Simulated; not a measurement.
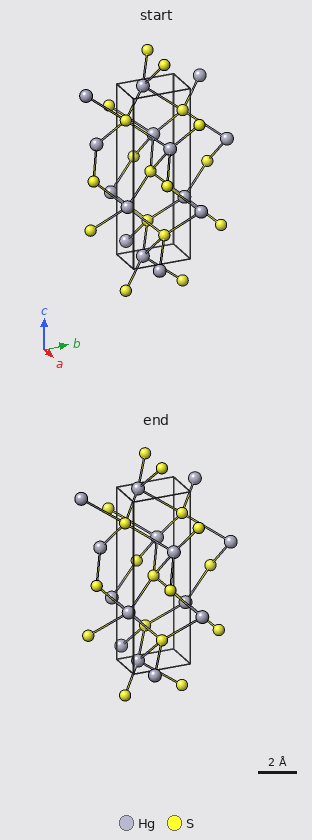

The structure of a crystal of HgS (a generated structure, set up in P3_121) before (top) and after (bottom) a relaxation, at one scale.

Style: ball-and-stick. Shown: the cell of the calculation, slightly off an axis.

Case: Te → S on all its sites, cell and atoms relaxed.

Level of theory: DFT PBEsol, scalar-relativistic, plane waves, PAW. (plane-wave cutoff 420 eV; k-point mesh 12 × 12 × 4; occupations gaussian; smearing width 0.02 eV; no spin polarisation; cell and atoms relaxed; force threshold 0.01 eV/Å; at most 60 steps)

Describe what moved and what it gained.

The largest moves relative to the cell, 0.27 Å, are those of Hg atoms. By element the largest moves are Hg 0.27 Å, S 0.17 Å. The volume changes by +1.2 %, with a = b 4.137 → 4.139 Å (+0.1 %), c 9.309 → 9.410 Å (+1.1 %). Among the contacts that change: Hg–S 2.838 → 3.050 Å, Hg–S 2.508 → 2.387 Å. Bond angles that change, for instance: S–Hg–S 163.9° → 172.0°, Hg–S–Hg 106.3° → 104.1°. The space group stays P3_121 (No. 152). The energy falls by 0.187 eV per cell of the calculation in 6 accepted moves (7 points after the start). Largest force component: 0.52 eV/Å at the start, 0.0012 eV/Å at the end. Pressure: −3.21 GPa at the start and −0.01 GPa at the end. At 1 point the geometry stayed and the basis and grid were re-selected for the new cell (energy shift of 0.3 meV per cell of the calculation at most each time). Cost: 83 s on 1 thread of AMD EPYC 9R45 96-Core Processor (Zen 5), on a shared host, peak memory 0.65 GiB.
